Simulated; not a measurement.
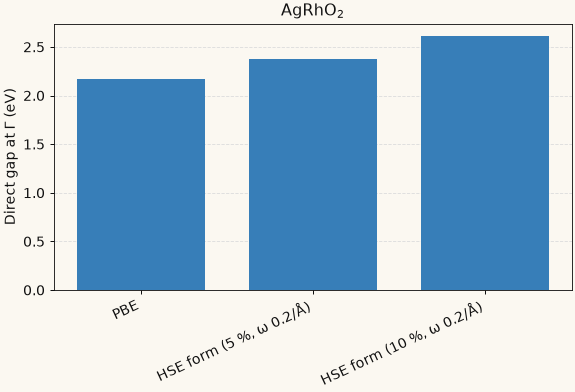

Direct gap at Γ, by several methods on one cell of AgRhO$_{2}$, space group R-3m (No. 166), 4 atoms in the primitive cell; a = 3.118 Å, c = 18.999 Å (hexagonal axes). All runs are without spin-orbit coupling and carry no moments. The smallest gap is indirect or lies off these points.

### How do the methods rank at Γ?

From low to high: PBE 2.17, HSE form (5 %, ω 0.2/Å) 2.38, HSE form (10 %, ω 0.2/Å) 2.61 eV.

| method | program | Γ (eV) |
| --- | --- | --- |
| PBE | unnamed code | 2.17 |
| HSE form (5 %, ω 0.2/Å) | unnamed code | 2.38 |
| HSE form (10 %, ω 0.2/Å) | unnamed code | 2.61 |

Settings. PBE: built-in PAW, 10×10×10 k mesh, 420 eV cutoff, Fermi-Dirac smearing of 0.05 eV. HSE form (5 %, ω 0.2/Å): built-in PAW, 5×5×5 k mesh, 420 eV cutoff, Fermi-Dirac smearing of 0.05 eV. HSE form (10 %, ω 0.2/Å): built-in PAW, 5×5×5 k mesh, 420 eV cutoff, Fermi-Dirac smearing of 0.05 eV.

These are three of the 10 methods that were run on this cell. The cell comes from a database of computed structures, and whether it is the stable form of this composition wasn't checked. HSE form (5 %, ω 0.2/Å) and HSE form (10 %, ω 0.2/Å): the k mesh is coarse, so the values aren't converged, least of all with exact exchange. HSE form (5 %, ω 0.2/Å) and HSE form (10 %, ω 0.2/Å): the PAW data sets were made with another functional. LDA, GGA and most meta-GGA functionals understate gaps. Over all k points computed the smallest gap is 0.44 eV in PBE, 1.23 eV in HSE form (5 %, ω 0.2/Å) and 1.56 eV in HSE form (10 %, ω 0.2/Å), and a mesh with an odd division can miss a smaller one.

Timing: 3 timed runs behind this (inputs of 4 atoms) needed 5.8 to 27 s of wall time each, on 2 threads of Intel Xeon 6975P-C (Granite Rapids) or Intel Xeon Platinum 8259CL (Skylake/Cascade Lake). Of these: PBE single point, 5.8 s. Launch command of the longest: `dft run input.yaml --threads 2 --pin off --max-ram 5632MiB --backend cpu --events-out ev --progress --plain --runs-dir out`. The hosts were shared, so the times are rough. The program was a development build.
